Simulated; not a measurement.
TeO2, space group P4_12_12 (No. 92), a = 4.996 Å, b = 4.996 Å, c = 7.656 Å, α = 90.00°, β = 90.00°, γ = 90.00°

| site | Wyckoff | x | y | z |
| --- | --- | --- | --- | --- |
| Te | 4a | 0.0345 | 0.0345 | 0.0000 |
| O | 8b | 0.1458 | 0.2556 | 0.1898 |

Origin: the end point of a relaxation with DFT, PBE, plane waves, PAW.

> Describe the coordination of Te.

TeO4: a clearly distorted see-saw (coordination number 4, S = 1.42; next best square plane, S = 12.1). Bonds: 2 × Te–O 1.91 Å and 2 × Te–O 2.17 Å. The next neighbour, not counted, lies at 2.92 Å.

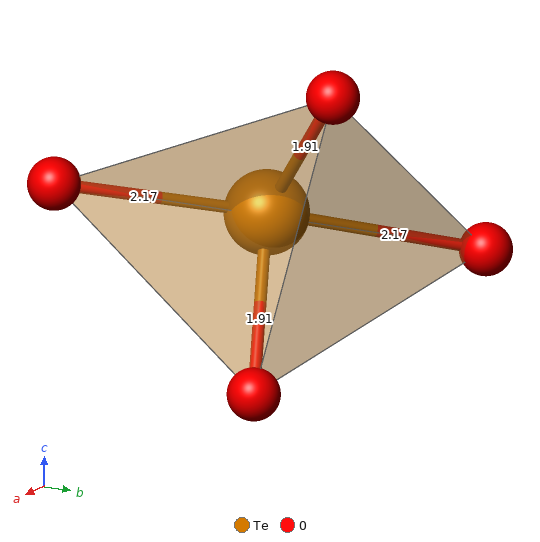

The polyhedron about Te. Continuous shape measures are computed against ideal polyhedra (0 is ideal; above about 3 the distortion is strong).

Timing: the PBE relaxation behind this (12 atoms in its input) took 2.1 min on 4 threads of Arm Neoverse V1, with a peak memory of 0.7 GiB. The host was shared, so the time is rough. The program was a development build.
